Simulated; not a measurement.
## Electronic structure of Zr$_{15}$TiS$_{32}$ (cell with a defect) in real space

```yaml
crystal:
  lattice:
    - [-7.37042, -6.38297, 6.75791]
    - [7.37042, -6.38297, -6.75791]
    - [7.37042, 6.38297, 6.75791]
  atoms:
    - { symbol: Ti, position: [0.75000, 0.87500, 0.12500] }
    - { symbol: Zr, position: [0.50223, 0.50337, 0.00122] }
    - { symbol: Zr, position: [0.75000, 0.12282, 0.37282] }
    - { symbol: Zr, position: [0.50223, 0.75101, 0.24886] }
    - { symbol: Zr, position: [0.25000, 0.37500, 0.12500] }
    - { symbol: Zr, position: [0.75000, 0.37500, 0.62500] }
    - { symbol: Zr, position: [0.99777, 0.99899, 0.00114] }
    - { symbol: Zr, position: [0.50029, 0.99983, 0.49942] }
    - { symbol: Zr, position: [0.25000, 0.62427, 0.37427] }
    - { symbol: Zr, position: [0.75000, 0.62718, 0.87718] }
    - { symbol: Zr, position: [0.99777, 0.24663, 0.24878] }
    - { symbol: Zr, position: [0.50029, 0.25087, 0.75046] }
    - { symbol: Zr, position: [0.25000, 0.87500, 0.62500] }
    - { symbol: Zr, position: [0.99971, 0.49913, 0.49954] }
    - { symbol: Zr, position: [0.25000, 0.12573, 0.87573] }
    - { symbol: Zr, position: [0.99971, 0.75017, 0.75058] }
    - { symbol: S, position: [0.05981, 0.91713, 0.64353] }
    - { symbol: S, position: [0.80958, 0.54154, 0.51804] }
    - { symbol: S, position: [0.05850, 0.16601, 0.89356] }
    - { symbol: S, position: [0.80896, 0.79190, 0.76857] }
    - { symbol: S, position: [0.56022, 0.41808, 0.64413] }
    - { symbol: S, position: [0.05850, 0.41494, 0.14249] }
    - { symbol: S, position: [0.31024, 0.04203, 0.51821] }
    - { symbol: S, position: [0.80430, 0.03375, 0.02055] }
    - { symbol: S, position: [0.56627, 0.67649, 0.90155] }
    - { symbol: S, position: [0.05981, 0.66628, 0.39268] }
    - { symbol: S, position: [0.31066, 0.29355, 0.76917] }
    - { symbol: S, position: [0.80896, 0.29039, 0.26706] }
    - { symbol: S, position: [0.56627, 0.91472, 0.13978] }
    - { symbol: S, position: [0.31030, 0.54236, 0.01794] }
    - { symbol: S, position: [0.56022, 0.16609, 0.39214] }
    - { symbol: S, position: [0.31066, 0.79149, 0.26711] }
    - { symbol: S, position: [0.69570, 0.71625, 0.22945] }
    - { symbol: S, position: [0.44150, 0.33506, 0.10751] }
    - { symbol: S, position: [0.69104, 0.95810, 0.48143] }
    - { symbol: S, position: [0.44150, 0.58399, 0.35644] }
    - { symbol: S, position: [0.18970, 0.20764, 0.23206] }
    - { symbol: S, position: [0.69042, 0.20846, 0.73196] }
    - { symbol: S, position: [0.93373, 0.83528, 0.11022] }
    - { symbol: S, position: [0.44019, 0.83287, 0.60647] }
    - { symbol: S, position: [0.18934, 0.45645, 0.48083] }
    - { symbol: S, position: [0.69104, 0.45961, 0.98294] }
    - { symbol: S, position: [0.93373, 0.07351, 0.34845] }
    - { symbol: S, position: [0.44019, 0.08372, 0.85732] }
    - { symbol: S, position: [0.18976, 0.70797, 0.73179] }
    - { symbol: S, position: [0.93978, 0.33192, 0.60587] }
    - { symbol: S, position: [0.18934, 0.95851, 0.98289] }
    - { symbol: S, position: [0.93978, 0.58391, 0.85786] }
```

The program warned that a starting moment wasn't kept; spin-polarised, but the moments vanished.

Theory: DFT PBE, scalar-relativistic, plane waves, PAW.

The density is the valence pseudo-density of a PAW calculation; it isn't the true density close to the nuclei.

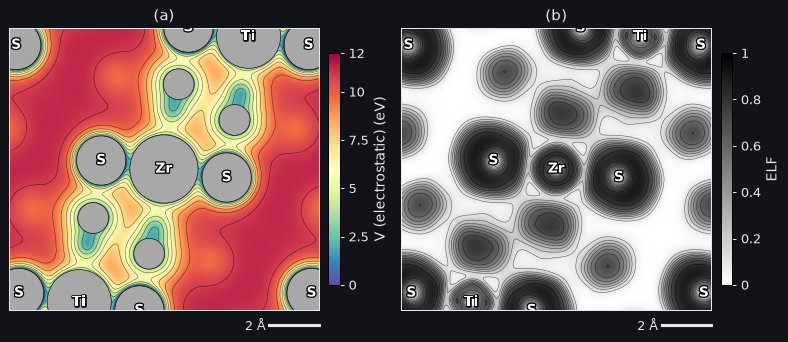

Figure 1. (a) electrostatic potential energy of an electron; (b) electron localisation function on the (001) plane of the calculation cell. Grey discs cover the atomic cores in the potential map.

What do the fields say about this system?

- The plane passes through Ti, Zr and S nuclei.
- Ti–S (2.47 Å): the ELF peaks at about 0.85 in the valence shell of S, 0.8 Å from its nucleus, and is about 0.50 at the midpoint.
- Zr–S (2.57 Å): the ELF peaks at about 0.85 in the valence shell of S, 0.8 Å from its nucleus, and is about 0.40 at the midpoint.
- The features right at Ti and Zr lie inside the PAW spheres, where the map follows smoothed inner orbitals and isn't to be read closely.
- Outside the cores the potential energy rises away from the atoms and is highest about 2.2 Å from the nearest atoms; its zero is arbitrary.

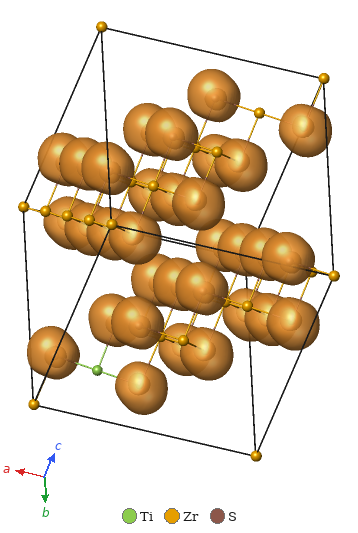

Figure 2. Isosurface of the ELF at 0.7 (orange), seen at an oblique angle. Core shells and regions of very low density are left out. Sticks mark near contacts.

What do the ELF domains correspond to?

The surface consists of 32 regions wrapped around S (the valence shell of each), counted in one cell of 48 atoms. Regions shared between cells count once.

Does the calculation give a band gap?

It is gapped, with a Kohn–Sham gap of 1.1 eV on the k-point mesh (the band edges may lie off the mesh, which would make the gap smaller).

Run time: the PBE relaxation behind this (48 atoms in its input) took 4.2 min on 4 threads of Intel Xeon Platinum 8488C (Sapphire Rapids), with a peak memory of 6.6 GiB. The command was `dft run input.yaml --threads 4 --pin off --max-ram 8192MiB --backend cpu --events-out ev --progress --plain --runs-dir out`. The host was shared with other jobs. The program was a development build.
